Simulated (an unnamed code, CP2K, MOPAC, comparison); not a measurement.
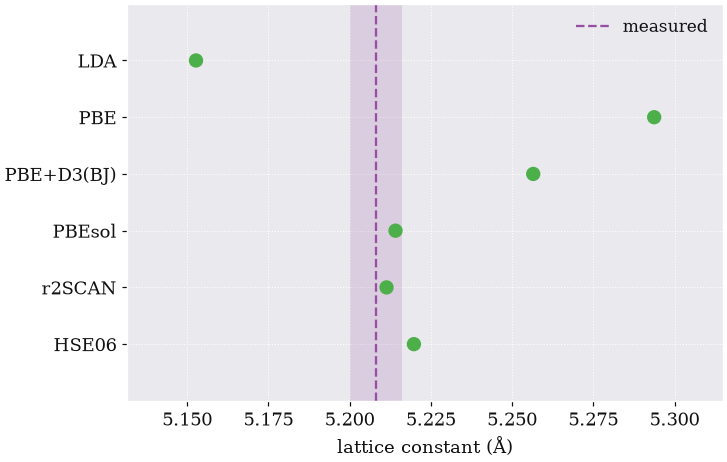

The plot gives the computed lattice constant c (P6_3mc, standard setting) by several levels of theory beside the measured value for ZnO (wurtzite), space group P6_3mc (No. 186). The band shows the stated uncertainty of the measurement.

How it was computed, with the unnamed code: density functional and related methods for the ideal system with static nuclei, beside a published experiment.

The measurement: powder XRD, Le Bail fit; ZnOA, from ammonium zincate bath, annealed at 160 C, crystallite size about 47 nm.

Settings: LDA: 420 eV, k mesh 9×9×6, own relaxed cell; PBE: 420 eV, k mesh 9×9×6, own relaxed cell; PBE+D3(BJ): 420 eV, k mesh 9×9×6, own relaxed cell; PBEsol: 420 eV, k mesh 9×9×6, own relaxed cell; r2SCAN: 500 eV, k mesh 9×9×6, own relaxed cell; HSE06: 420 eV, k mesh 6×6×4, own relaxed cell.

### What is the measured value?

The measured value is 5.208 ± 0.008 Å.

### Which level comes nearest, and how far is each from the measurement?

Within the uncertainty of the measurement: PBEsol; r2SCAN. From nearest to farthest: r2SCAN 5.211 (+0.1 %); PBEsol 5.214 (+0.1 %); HSE06 5.220 (+0.2 %); PBE+D3(BJ) 5.257 (+0.9 %); LDA 5.153 (−1.1 %); PBE 5.294 (+1.6 %) (values in Å).

Caveats: about the measurement and the calculation: same lattice constant of the same wurtzite phase, measured on a powder against a static cell; runs made as convergence tests (coarser mesh, lower cutoff, thinner slab) are left out here.

Notes kept with the whole set of runs made for this paper; some concern runs or levels that aren't shown here:
- Warning in the output of PBE, cutoff lowered to 240 eV probe on 6×6×4, PBE, cutoff lowered to 240 eV prerelax on 9×9×4, PBE, cutoff lowered to 240 eV relax on 12×12×8, PBE, cutoff lowered to 240 eV tight on 12×12×8: Warning: basis.ecutwfc = 240 eV is below the records' recommended 420 eV, and the density's cutoff is lower with it unless basis.ecutrho_ratio is high enough to keep the records' density cutoff: compare with a run at a higher cutoff
- Levels with a program named in square brackets are cheap methods (force fields, semi-empirical and tight-binding models, small bases), run as shipped; force fields were fitted by their makers to measured properties of such substances, so their agreement is no prediction.
- The levels marked 'coarse k mesh' or 'cutoff lowered' are unconverged on purpose, to show what the saving costs.
- The runs used are flagged as follows: the cutoff lies below the one recommended for the datasets (PBE, cutoff lowered to 240 eV probe on 6×6×4, PBE, cutoff lowered to 240 eV prerelax on 9×9×4, PBE, cutoff lowered to 240 eV relax on 12×12×8, PBE, cutoff lowered to 240 eV tight on 12×12×8).
- Finished on this crystal but giving none of the quantities compared: dielectric-dependent PBE0, LC-wPBE, Hartree-Fock, r2SCANh.
- A r2SCAN run 'dielectric' ended as timeout; a repeat with other settings finished and is the one used.
- A PBE run 'phonons by linear response' ended as crashed; a repeat with other settings finished and is the one used.

Cost (wall time, on various Arm Neoverse and Intel Xeon processors): PBEsol single point in the unnamed code, 1 s on 2 threads; PBE single point in the unnamed code (9 runs), 1.4 to 2.6 s each on 1 to 2 threads; LDA cell relaxation in the unnamed code (2 runs), 9.4 to 19 s each on 2 threads; HSE06 single point in the unnamed code, 2.1 min on 4 threads; HSE06 cell relaxation in the unnamed code, 8.2 min on 4 threads. Each time covers all that its run computed. The hosts were shared, so the times are rough. The unnamed code was a development build.
